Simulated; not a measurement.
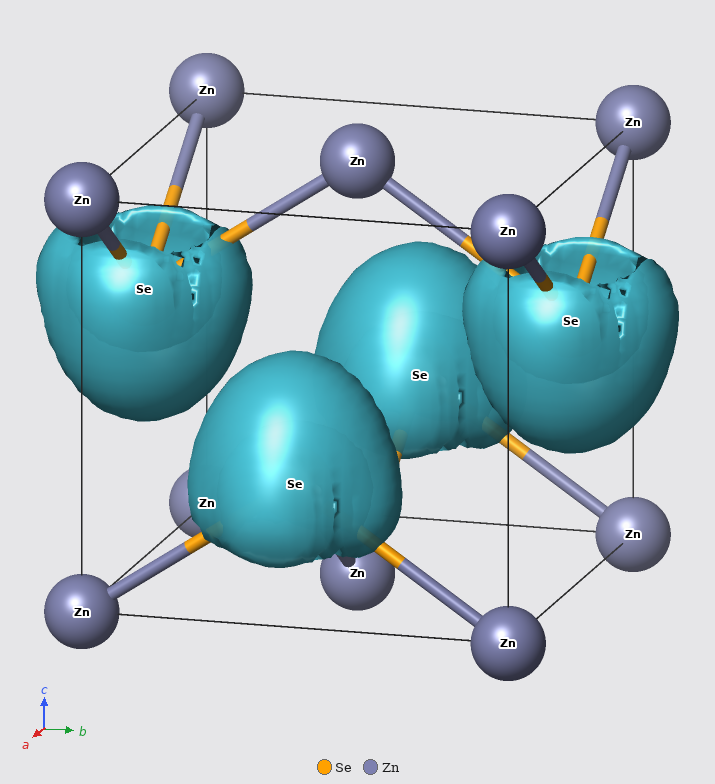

ZnSe. Isosurface of the ELF at 0.75 (cyan), seen slightly off an axis. Core shells and regions of very low density are left out. Sticks mark near contacts.

Space group P4/nmm; a structure from a database of computed crystals, not necessarily the ambient phase; computed pressure about 30 GPa in this cell.

Level of theory: Kohn-Sham DFT of a periodic cell, LDA, built-in PAW.

Core electrons are frozen (PAW), and the valence fields are smoothed inside the atomic spheres.

The calculation's input:

```
crystal:
  lattice:
    - [4.107702, 0.0, 0.0]
    - [0.0, 4.107702, 0.0]
    - [0.0, 0.0, 6.07035]
  atoms:
    - { symbol: Se, position: [0.5, 0.0, 0.75372] }
    - { symbol: Se, position: [0.0, 0.5, 0.24628] }
    - { symbol: Zn, position: [0.5, 0.5, 0.0] }
    - { symbol: Zn, position: [0.0, 0.0, 0.0] }
hamiltonian:
  xc: lda
  pseudopotentials: { kind: paw }
kpoints:
  mp_grid: { grid: [5, 5, 4] }
scf:
  occupations: { method: fermi_dirac, width: 0.05 }
output:
  forces: true
  stress: true
  eigenvalues: true
  write_density: true
  write_potential: true
  elf: true
  volumetric_format: npy
relax:
  f_tol: 0.01
  max_steps: 40
  cell: { stress_tol: 0.05, p_target: 30.0 }
```

Launched as:

```sh
dft run input.yaml --threads 2 --pin off --max-ram 5632MiB --backend cpu --events-out ev --progress --plain --runs-dir out
```

Below, planes, directions and counts refer to the conventional cell (a = 3.93 Å, b = 3.93 Å, c = 3.77 Å, α = 90.00°, β = 90.00°, γ = 90.00°).

The fields are those of the run's last geometry, not of the input's.

### Where are the electrons localised?

At this value the surface marks out two regions wrapped around Se (the valence shell of each), counted in one cell of 4 atoms. Any copies at cell faces, edges or corners count once. Along the contacts the grid gives the following. Zn–Se (2.37 Å): the ELF is about 0.55 at the midpoint.

Cost: the LDA cell relaxation behind this (4 atoms in its input) needed 10 s on 2 threads of AMD EPYC 9R45 (Zen 5), with a peak memory of 0.47 GiB. The host was shared, and the program was a development build.
